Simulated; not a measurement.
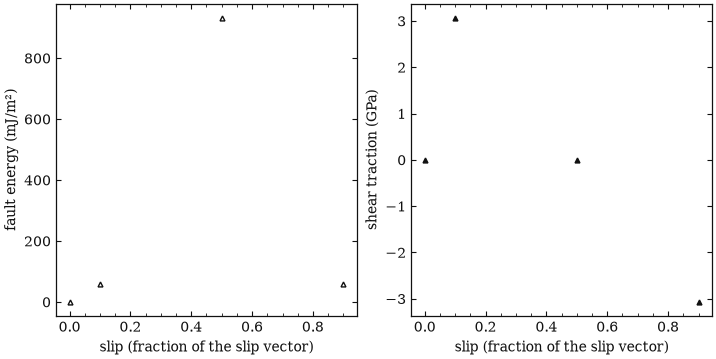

Plotted: fault energy and shear traction against slip for ZnS, space group R3m (No. 160).

Starting cell:
```xyz
12
Lattice="-3.8462 0.0000 0.0000 -1.9231 -3.3309 0.0000 -1.9231 -1.1103 18.8986" Properties=species:S:1:pos:R:3 pbc="T T T"
Zn   -1.4821   -0.8557   14.5642
Zn   -3.4052   -1.9660    5.1149
Zn   -3.4052   -1.9660   11.4163
Zn   -5.3283   -3.0763    1.9670
Zn   -3.4052   -1.9660   17.7174
Zn   -5.3283   -3.0763    8.2681
S    -3.4052   -1.9660    7.4771
S    -7.2514   -4.1866   16.9264
S    -1.4821   -0.8557    1.1808
S    -5.3283   -3.0763   10.6301
S    -3.4052   -1.9660   13.7740
S    -5.3283   -3.0763    4.3247
```

Computed with an electronic-structure code: rigid slide of a crystal across a plane by tilting cell vector c, one fault a cell, unrelaxed, by plane-wave density functional theory with PAW datasets, free energies less that of the undisturbed cell; scalar-relativistic. Level: PBE, no spin polarisation.

wave cutoff 420 eV; k mesh 8×8×2; occupations Gaussian; smearing width 0.05 eV; k shift (0, 0, 0) (mesh steps); start relaxed; height of the cut 0 (fraction of cell vector c); slip vector (1, 0) (multiples of cell vectors a and b).

The points at slip 0.6, 0.7, 0.8 and 0.9 follow from computed ones by symmetry.

The points at slip 0.2, 0.3, 0.4, 0.6, 0.7 and 0.8 are left out of the plot. What values does the calculation give there?

```
slip (fraction of the slip vector)  fault energy (mJ/m²)  shear traction (GPa)
                               0.2                 238.7                  6.27
                               0.3                 522.1                  8.02
                               0.4                 807.3                  6.04
                               0.6                 807.3                 -6.04
                               0.7                 522.1                 -8.02
                               0.8                 238.7                 -6.27
```

Run times: 6 of the runs behind this (PBE single point; inputs of 12 atoms) took 33 to 55 s of wall time each (median 43 s), on 2 threads of Intel Xeon Platinum 8259CL (Skylake/Cascade Lake). Launch command: `dft run input.yaml --threads 2 --pin off --max-ram 5120MiB --backend cpu --events-out ev --progress --plain --runs-dir out`. The hosts were shared, so the times are rough. The program was a development build.
